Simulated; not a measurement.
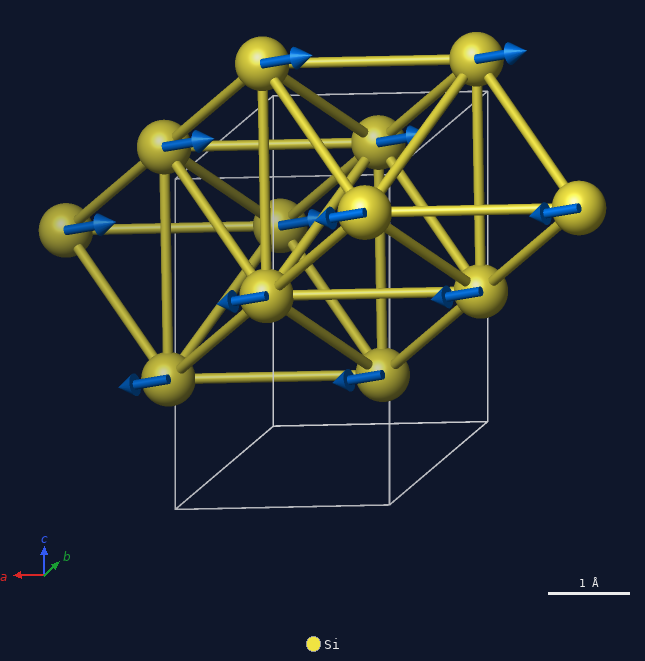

A relaxation of crystalline Si (set up in P-1). The starting structure is drawn; blue arrows show the displacements (the part carried along by the change of the cell is left out), at their true length.

Style: ball-and-stick. Shown: the cell of the calculation, repeated 2 × 3 × 1 with one cell outlined, from a free direction.

Case: all atoms moved at random, sigma 0.05 Å for each component; relaxed back.

The calculation used DFT LDA, scalar-relativistic, plane waves, PAW.

Input
```yaml
crystal:
  lattice:
    - [2.6510666862, 0.0, 0.0]
    - [-1.3255333431, 2.2958910974, 0.0]
    - [0.0, 0.0, 4.5417424135]
  atoms:
    - { symbol: Si, position: [0.3238790356, 0.6375649606, 0.2376999167] }
    - { symbol: Si, position: [0.6761209644, 0.3624350394, 0.7623000833] }
basis:
  ecutwfc: 420
kpoints:
  mp_grid: { grid: [12, 12, 8] }
hamiltonian:
  xc: lda
scf:
  occupations: { method: gaussian, width: 0.15 }
output:
  forces: true
  stress: true
  eigenvalues: true
  write_density: true
  write_potential: true
  elf: true
  volumetric_format: npy
relax:
  adjacent_minimum: "off"
  f_tol: 0.01
  max_steps: 80
  cell: { stress_tol: 0.1 }
```

Launched with:
```bash
dft run input.yaml --threads 1 --pin off --max-ram 2560MiB --backend cpu --events-out ev --progress --plain --runs-dir out
```

**Describe the change and its energy.**

After 11 accepted moves (13 points after the start) the energy has fallen by 210 meV per atom. Largest force component: 0.44 eV/Å at the start, under 0.0001 eV/Å at the end. The pressure goes from 0.57 to 0.00 GPa. At 2 points the geometry stayed and the basis and grid were re-selected for the new cell (energy shift of 0.8 meV per atom at most each time). The largest moves relative to the cell, 0.72 Å, are those of Si1 and Si2. Si1 goes roughly along [1 −1 0]. Cell: a 2.651 → 2.578 Å (−2.7 %), b 2.651 → 2.691 Å (+1.5 %), c 4.542 → 4.929 Å (+8.5 %), γ 120.0° → 121.4°. Volume +5.5 %. Among the contacts that change: Si1–Si2 2.625 → 3.567 Å, Si1–Si2 (another image) 2.726 → 3.649 Å, Si1–Si2 (another image) 2.812 → 3.567 Å, Si1–Si2 (another image) 2.906 → 3.649 Å. Within 0.06 Å the space group is C2/m at the start and Cmmm at the end; at a tighter tolerance it can be lower. The run took 3.8 min on 1 thread of Intel(R) Xeon(R) Platinum 8259CL CPU @ 2.50GHz (Skylake/Cascade Lake) (shared host), peak memory 0.51 GiB.
